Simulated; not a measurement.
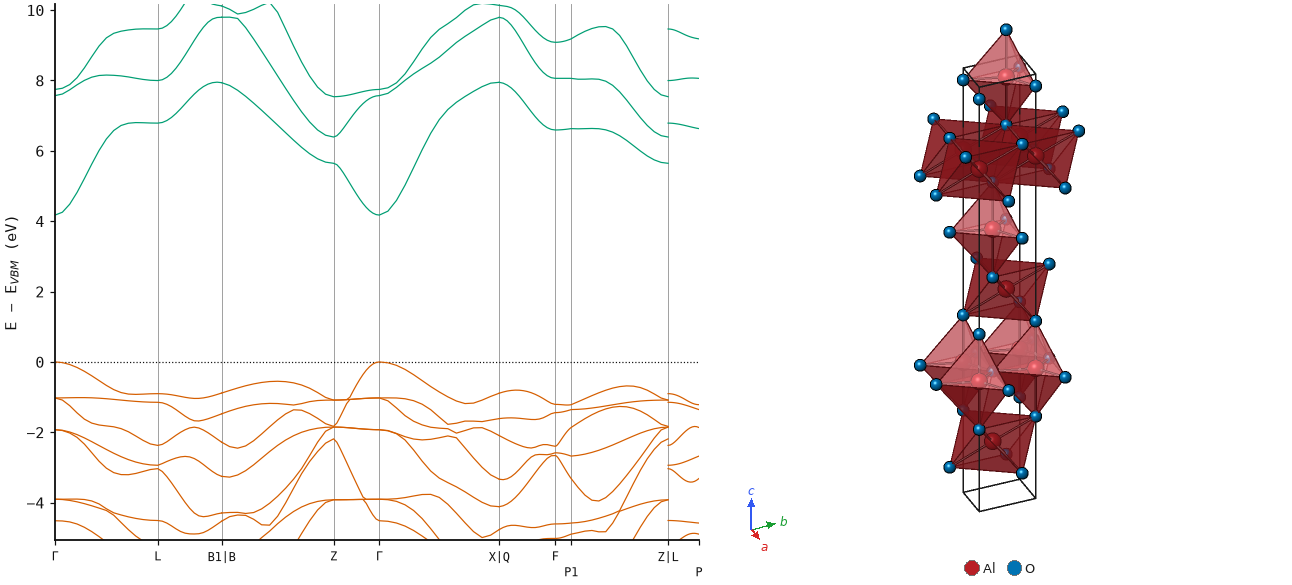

Band structure, beside the structure. Energies are counted from the top of the valence band.

System: Al₂O₃, space group R3m, 5 atoms in the primitive cell.

```xyz
5
Lattice="1.5008 0.8665 5.7667 -1.5008 0.8665 5.7667 0.0000 -1.7330 5.7667" Properties=species:S:1:pos:R:3 pbc="T T T"
Al    0.0000    0.0000    5.3066
Al    0.0000    0.0000   13.9623
O     0.0000    0.0000    3.3475
O     0.0000    0.0000    7.2293
O     0.0000    0.0000   16.8128
```

PBEsol, built-in PAW, no spin polarisation, no spin-orbit coupling, 10×10×10 k mesh, 420 eV cutoff, Fermi-Dirac smearing of 0.05 eV.

What does the band structure say about the gap?

Answer. The bands leave a gap. The gap along this path is 4.17 eV and direct: both edges lie at Γ.

How much do the top valence band and the lowest conduction band disperse along the path?

Answer. The top valence band spans 1.2 eV and the lowest conduction band 3.8 eV.

The PAW data sets were made with another functional. LDA, GGA and most meta-GGA functionals understate gaps. The usual form of Al2O3 is corundum. In reduced coordinates of the cell that was run, L is (0.5, 0, 0), B1 is (0.5, 0.182, −0.182), B is (0.818, 0.5, 0.182), Z is (0.5, 0.5, 0.5), X is (0.341, 0, −0.341), Q is (0.659, 0.341, 0), F is (0.5, 0.5, 0), P1 is (0.659, 0.659, 0.182) and P is (0.818, 0.341, 0.341).

A run of the PBEsol band structure behind this (5 atoms in its input) needed 9.9 s on one thread of Intel Xeon at 2.3 GHz, with a peak memory of 0.43 GiB. Launch command: `dft run input.yaml --threads 1 --pin off --max-ram 3584MiB --backend cpu --events-out ev --progress --plain --runs-dir out`. The host was shared with other jobs. The program was a development build.
